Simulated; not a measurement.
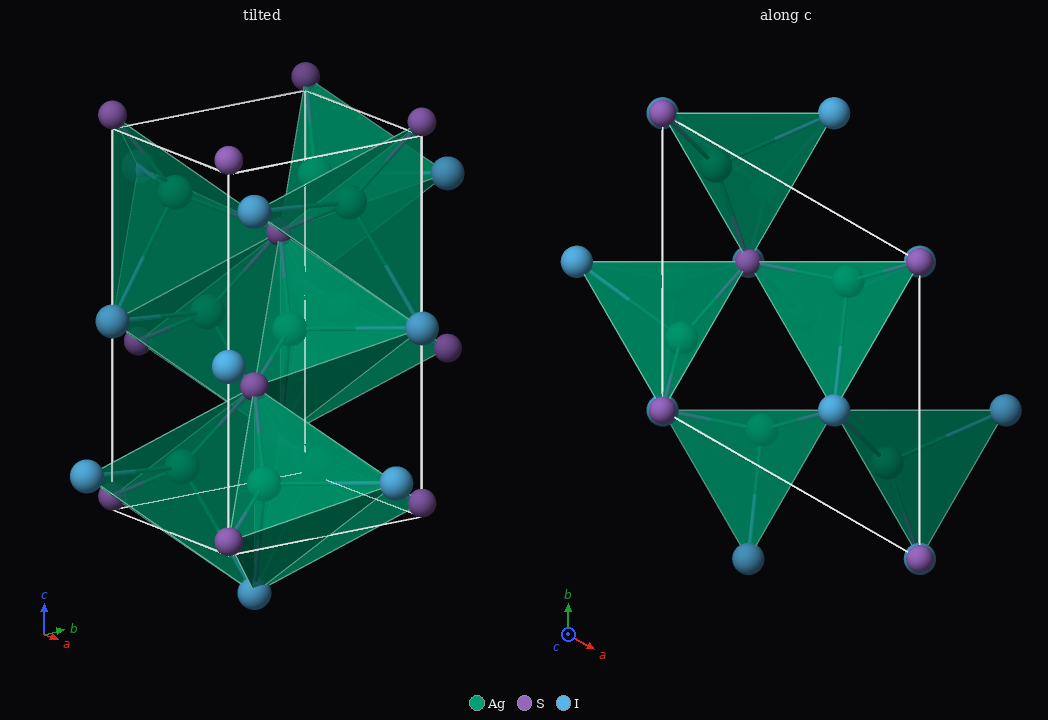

The image is a polyhedral drawing of a crystal, viewed slightly off an axis and along the c axis. The edges of the conventional unit cell are marked. A few atoms beyond the faces are included.

Ag₃SI, space group R3 (No. 146), a = 6.921 Å, b = 6.921 Å, c = 8.545 Å, α = 90.00°, β = 90.00°, γ = 120.00°. Provenance: a structure based on an entry of the Crystallography Open Database. Earlier steps of the study may have refined or changed the cell and positions. It was run through an electronic-structure code as a DFT input.

This one geometry was computed with an electronic-structure code (DFT, plane waves, PAW) at three levels of theory: PBE, HSE06 and r2SCAN. It was relaxed beforehand with r2SCAN.

How does the band gap change with the level of theory?

PBE: a gap of 0.55 eV, indirect; r2SCAN: a gap of 0.97 eV, indirect; HSE06: a gap of 1.51 eV, indirect.

Collect the results in a table.

| level | cutoff (eV) | k-mesh of the run's cell | gap (eV) | pressure (GPa) |
| --- | --- | --- | --- | --- |
| PBE | 420 | 6×6×6 | 0.55 | 1.0 |
| HSE06 | 420 | 4×4×4 | 1.51 | 0.7 |
| r2SCAN | 500 | 6×6×6 | 0.97 | 0.0 |

Gaps are taken on the k-mesh, the band path or extra points of each run.

Wall-clock times with 5 atoms in the input: PBE single point, 7.6 s; r2SCAN single point, 14 s; HSE06 single point, 2 min. They ran on 4 threads of Arm Neoverse V1. Each time covers all that its run computed. The hosts were shared, so the times are rough. The program was a development build.
